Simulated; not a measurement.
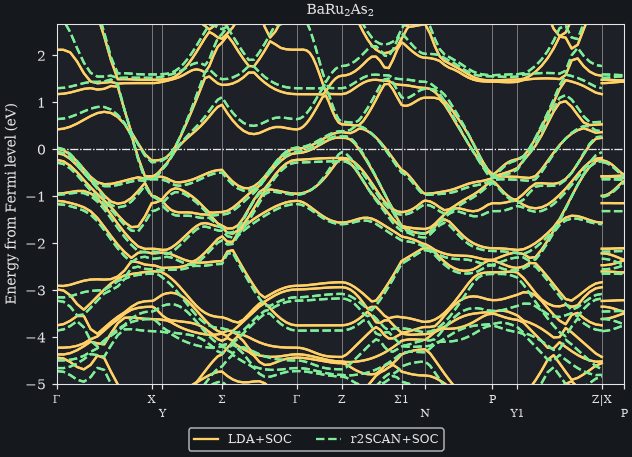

Band structures of BaRu2As2, space group I4/mmm, 5 atoms in the primitive cell (a = 4.171 Å, c = 12.425 Å (tetragonal axes)), by two methods on the same cell. Each is counted from its own Fermi level.

> What changes from one method to the other?

Both give a metal. Levels within 1 eV of the Fermi level in either run differ by 0.05 eV on average and by 0.22 eV at most (at Γ). Filled levels 1 to 5 eV under it lie 0.17 eV higher on average in LDA+SOC than in r2SCAN+SOC.

Settings. LDA+SOC: built-in PAW, spin-orbit coupling, no magnetisation, 7×7×7 k mesh, 420 eV cutoff, Fermi-Dirac smearing of 0.05 eV. r2SCAN+SOC: built-in PAW, spin-orbit coupling, no magnetisation, 7×7×7 k mesh, 500 eV cutoff, Fermi-Dirac smearing of 0.05 eV.

In reduced coordinates of the cell that was run, X is (0, 0, 0.5), Y is (−0.056, 0.056, 0.5), Σ is (−0.278, 0.278, 0.278), Z is (0.5, 0.5, −0.5), Σ1 is (0.278, 0.722, −0.278), N is (0, 0.5, 0), P is (0.25, 0.25, 0.25) and Y1 is (0.5, 0.5, −0.056). Bands are joined in order of energy. The cell is at −1 GPa in r2SCAN+SOC and −6 GPa in LDA+SOC. The PAW data sets were made with another functional. The k mesh is thin for a metal, so its Fermi level is uncertain. The cell is a database's computed one.

Wall-clock times with 5 atoms in the input: LDA band structure with spin-orbit coupling, 78 s; r2SCAN band structure with spin-orbit coupling, 2 min. They ran on 2 threads of AMD EPYC 9R45 (Zen 5). Launch command: `dft run input.yaml --threads 2 --pin off --max-ram 5632MiB --backend cpu --events-out ev --progress --plain --runs-dir out`. This isn't a like-for-like benchmark. The hosts were shared, and the program was a development build.
